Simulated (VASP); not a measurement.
## A series of single points on SnTe

System: SnTe (Fm-3m, 2 atoms in the cell).
Method: Kohn-Sham DFT of a periodic cell, PBEsol, VASP PAW PBE potentials, recommended, no spin polarisation (VASP 6.6.1).

The 7 runs differ only in the geometry, by an even scaling of the cell at fixed fractional positions. The structure derives from an entry of the Crystallography Open Database.

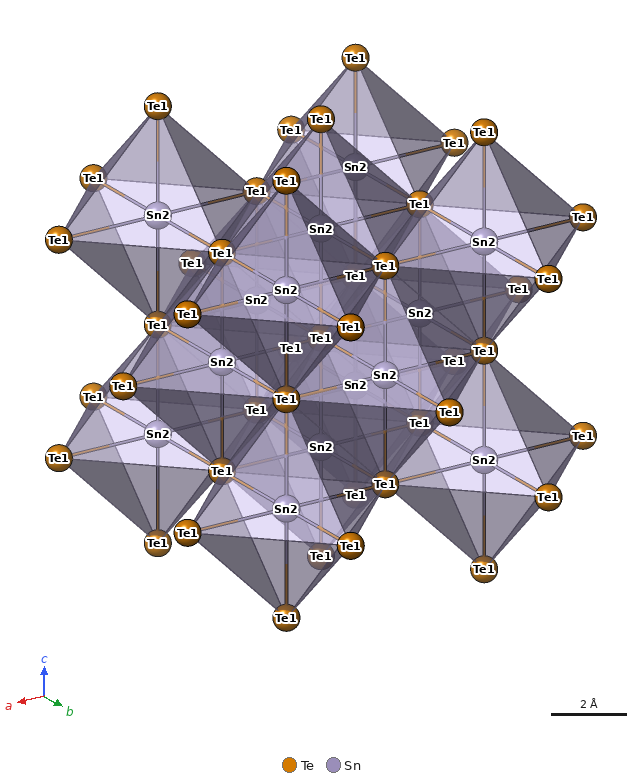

Figure 1. The structure of run 4 (polyhedral view of the cell 4 times as large as that of the calculation, set on its symmetry axes, seen at an oblique angle; polyhedra are completed across the faces of the cell; atoms are numbered from 1 in the order of the input).

**INCAR of run 4**
```
SYSTEM = SnTe
  ALGO = Normal
  EDIFF = 1E-7
  ENCUT = 520
  GGA = PS
  ISIF = 2
  ISMEAR = -1
  LASPH = .TRUE.
  LCHARG = .FALSE.
  LREAL = .FALSE.
  LWAVE = .FALSE.
  NBANDS = 17
  NELM = 60
  PREC = Accurate
  SIGMA = 0.05
```

**KPOINTS of run 4**
```
k-points
0
G
  7 7 7
  0 0 0
```

**POSCAR of run 4**
```
SnTe
1.0
    0.0000000000      3.1508500000      3.1508500000
    3.1508500000      0.0000000000      3.1508500000
    3.1508500000      3.1508500000      0.0000000000
Te Sn
1 1
Direct
    0.5000000000      0.5000000000      0.5000000000
    0.0000000000      0.0000000000      0.0000000000
```

Command:
```bash
cat potpaw_PBE.64/Te/POTCAR potpaw_PBE.64/Sn_d/POTCAR > POTCAR
mpirun -np 1 vasp_std > vasp.out
```

Lattice vectors (Å) and fractional positions of run 4:
```
   0.000000    3.150850    3.150850
   3.150850    0.000000    3.150850
   3.150850    3.150850    0.000000
Te  0.500000  0.500000  0.500000
Sn  0.000000  0.000000  0.000000
```

Run 2 differs from it as follows:
```diff
-    0.0000000000      3.1508500000      3.1508500000
-    3.1508500000      0.0000000000      3.1508500000
-    3.1508500000      3.1508500000      0.0000000000
+    0.0000000000      3.1082657258      3.1082657258
+    3.1082657258      0.0000000000      3.1082657258
+    3.1082657258      3.1082657258      0.0000000000
```

**Results, with one run withheld**

```csv
run,volume per atom (Å³),"free energy per atom, from the lowest run given (meV)",pressure (GPa),gap on the mesh (eV)
1,29.404,13.91,2.86,0.62
2,30.030,?,?,?
3,30.656,0.51,0.59,0.67
4,31.281,0.00,−0.37,0.66
5,31.907,3.02,−1.23,0.66
6,32.532,9.22,−2.00,0.65
7,33.158,18.27,−2.69,0.66
```

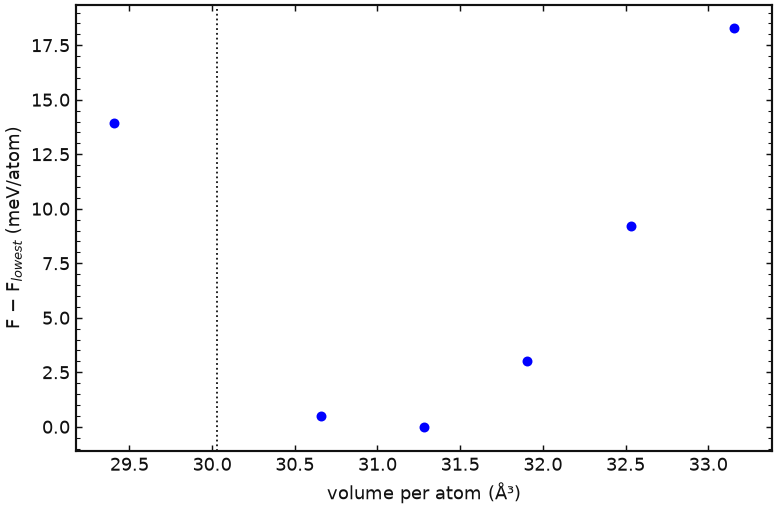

Figure 2. Free energy per atom of the runs given; the dotted line marks run 2.

What should run 2 give?

A cubic polynomial in V^(−2/3) (the Birch–Murnaghan form), fitted to the 6 runs given, misses them by at most 0.01 meV per atom. With x = V^(−2/3) − 0.10037 Å⁻², it reads F = 0.4719 − 1690.6 x + 9.9161e+05 x² + 2.4401e+06 x³ (meV per atom). At run 2 it gives 4.99 meV per atom, and the run itself gives 4.99. The slope of the fit gives a pressure −dF/dV of 1.69 GPa there, and the run prints 1.66 GPa. The fit has its minimum at 31.053 Å³ per atom, where V d²F/dV² gives 46.9 GPa: the bulk modulus at this level, since symmetry fixes the shape and the positions. The gap on the mesh lies between 0.62 eV (run 1) and 0.67 eV (run 3); run 2 has 0.66 eV. These are gaps of this functional on this mesh, which can miss the band edges; they aren't the measured gap.

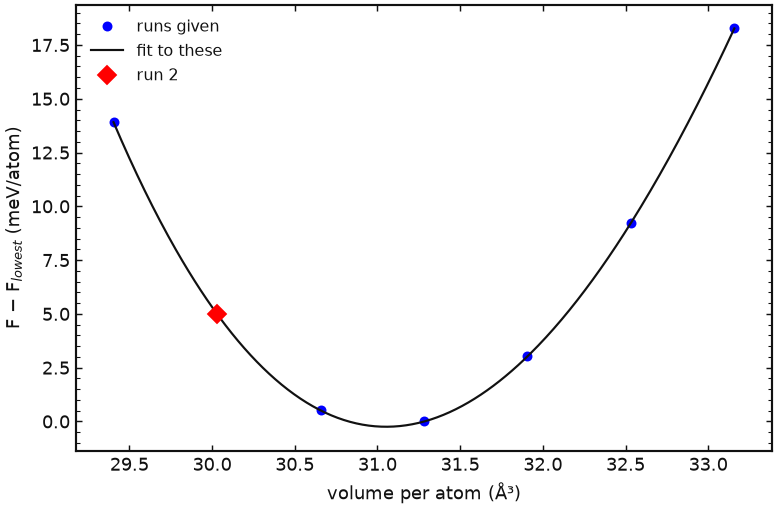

Figure 3. The fit and the withheld run.

**OSZICAR and lines of OUTCAR (run 2)**
```
N       E                     dE             d eps       ncg     rms          rms(c)
DAV:   1     0.129965917837E+03    0.12997E+03   -0.95660E+03   680   0.134E+03
DAV:   2     0.403583049400E+01   -0.12593E+03   -0.12270E+03   720   0.341E+02
DAV:   3    -0.802519154149E+01   -0.12061E+02   -0.11558E+02   883   0.907E+01
DAV:   4    -0.836833101460E+01   -0.34314E+00   -0.34275E+00   812   0.158E+01
DAV:   5    -0.838046398010E+01   -0.12133E-01   -0.12132E-01   924   0.298E+00    0.545E+00
DAV:   6    -0.833734305060E+01    0.43121E-01   -0.90041E-02   951   0.246E+00    0.344E+00
DAV:   7    -0.833532563894E+01    0.20174E-02   -0.41608E-02   868   0.133E+00    0.596E-01
DAV:   8    -0.833440330366E+01    0.92234E-03   -0.72519E-03   886   0.737E-01    0.167E-01
DAV:   9    -0.833448037181E+01   -0.77068E-04   -0.51914E-04   869   0.209E-01    0.544E-02
DAV:  10    -0.833445756002E+01    0.22812E-04   -0.79827E-05   920   0.863E-02    0.236E-02
DAV:  11    -0.833445700771E+01    0.55232E-06   -0.21260E-05   878   0.406E-02    0.932E-03
DAV:  12    -0.833445698133E+01    0.26382E-07   -0.18591E-06   887   0.147E-02    0.570E-03
DAV:  13    -0.833445675974E+01    0.22159E-06   -0.31180E-07   735   0.474E-03    0.467E-03
DAV:  14    -0.833445689587E+01   -0.13613E-06   -0.28003E-08   404   0.915E-04    0.533E-04
DAV:  15    -0.833445693270E+01   -0.36823E-07   -0.28052E-09   385   0.434E-04
   1 F= -.83344569E+01 E0= -.83344121E+01  d E =-.896708E-04
[... from OUTCAR:]
  free energy    TOTEN  =        -8.33445693 eV
  energy without entropy =       -8.33436726  energy(sigma->0) =       -8.33441210
 E-fermi :   7.3709     XC(G=0):  -9.8379     alpha+bet :-11.9860
  free  energy   TOTEN  =        -8.3344569327 eV
  energy  without entropy=       -8.3343672619  energy(sigma->0) =       -8.33441210
```

Wall times with 2 atoms in the input: PBEsol single point, 24 s; PBEsol equation of state (6 runs), 22 to 30 s each. They ran on one MPI rank of Intel Xeon Platinum 8488C (Sapphire Rapids). The times give a sense of scale, and aren't a controlled comparison. The hosts were shared with other jobs.
